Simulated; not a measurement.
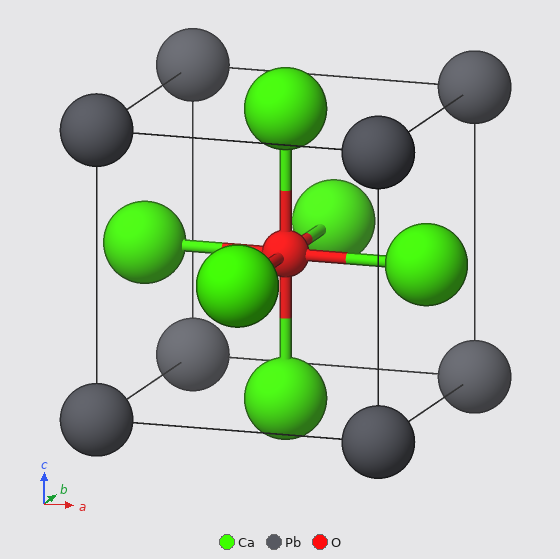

The figure gives a ball-and-stick picture of the atoms, viewed slightly off an axis. The parallelepiped is the simulation cell.

```yaml
crystal:
  lattice:
    - [4.83681, 0.00000, 0.00000]
    - [0.00000, 4.83681, 0.00000]
    - [0.00000, 0.00000, 4.83681]
  atoms:
    - { symbol: Ca, position: [0.00000, 0.50000, 0.50000] }
    - { symbol: Ca, position: [0.50000, 0.00000, 0.50000] }
    - { symbol: Ca, position: [0.50000, 0.50000, 0.00000] }
    - { symbol: Pb, position: [0.00000, 0.00000, 0.00000] }
    - { symbol: O, position: [0.50000, 0.50000, 0.50000] }
```

The calculation used an electronic-structure code, DFT r2SCAN, scalar-relativistic, plane waves, PAW, with E_cut = 500 eV, an 8×8×8 k-point mesh, Gaussian smearing of 0.01 eV, no spin polarisation.

Q: What does a Bader analysis give?

A: Ca +1.36 e; Pb -2.52 e; O -1.57 e.

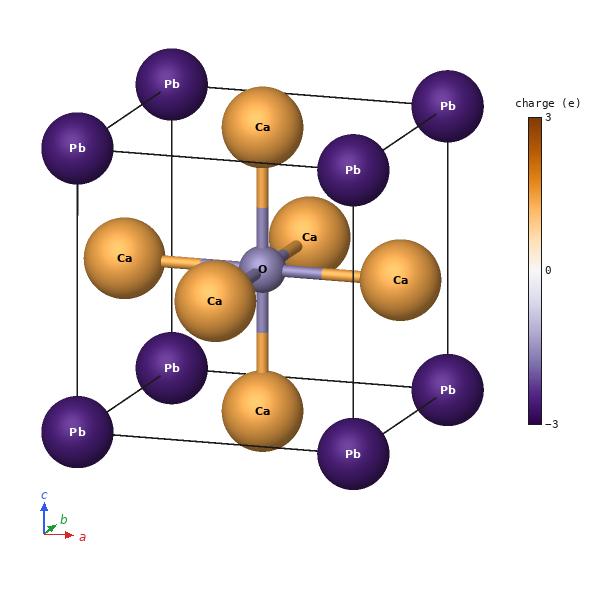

The atoms coloured by those charges.

It goes back to a structure as deposited in the Crystallography Open Database. Earlier steps of the study, as a rule a relaxation of our own, may have changed the cell and positions, so they can lie some per cent off the listed ones. It was run through an electronic-structure code as a DFT input.

A run of the r2SCAN single point behind this (5 atoms in its input) needed 25 s of wall time on 2 threads of Intel Xeon 6975P-C (Granite Rapids), with a peak memory of 0.71 GiB. The command was `dft run input.yaml --threads 2 --pin off --max-ram 5120MiB --backend cpu --events-out ev --progress --plain --runs-dir out`. The host was shared, and the program was a development build.
